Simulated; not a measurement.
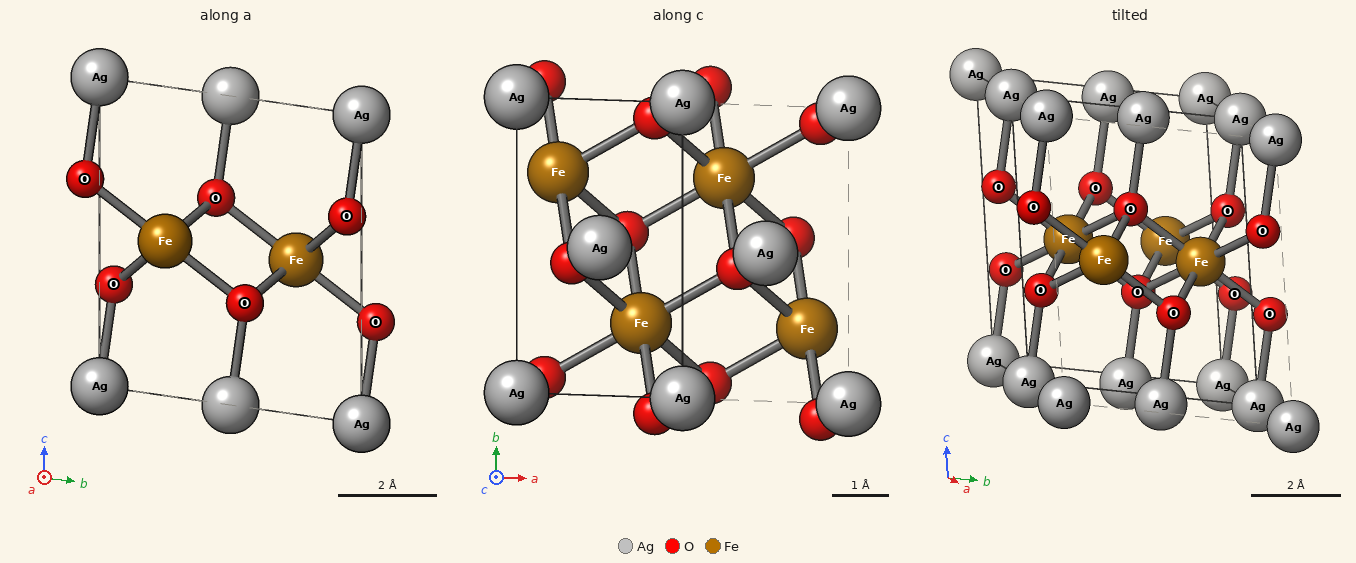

The image is a ball-and-stick drawing of a crystal, viewed along the a axis, along the c axis and slightly off an axis. The unit cell (solid box) is repeated to 2×1×1 cells. Cell: a = 3.095 Å, b = 5.407 Å, c = 6.500 Å, α = 97.92°, β = 103.77°, γ = 90.00°.

What can be read from this drawing?

Its composition is FeAgO₂. Strictly the space group is C2/m (No. 12, within 0.01 Å). It is a distorted form of a rhombohedral (trigonal R) structure, space group R-3m (No. 166) within 0.25 Å: delafossite (3R) type. One cell contains 2 Fe, 2 Ag, 4 O, 8 atoms in all. Around each Ag lie two O in a linear arrangement at about 2.1 Å. Each O atom is coordinated by three Fe and one Ag in a distorted tetrahedral arrangement (about 2.1 Å to Fe, 2.1 Å to Ag). Fe bonds to six O in a distorted octahedral arrangement at about 2.1 Å. Some metal-metal contacts may not be counted. The bonds build a three-dimensional framework.

The initial geometry was a structure as deposited in the Crystallography Open Database, scaled to 97.0 % of the listed volume. The geometry was optimised with DFT, PAW plane waves, PBE+U.

Timing: the run behind this (8 atoms in its input) took 4.6 min of wall time on 2 threads (processor not recorded). Command: `dft run input.yaml --threads 2 --pin off --max-ram 4096MiB --backend cpu --events-out ev --progress --plain --runs-dir out`. The program was a development build.
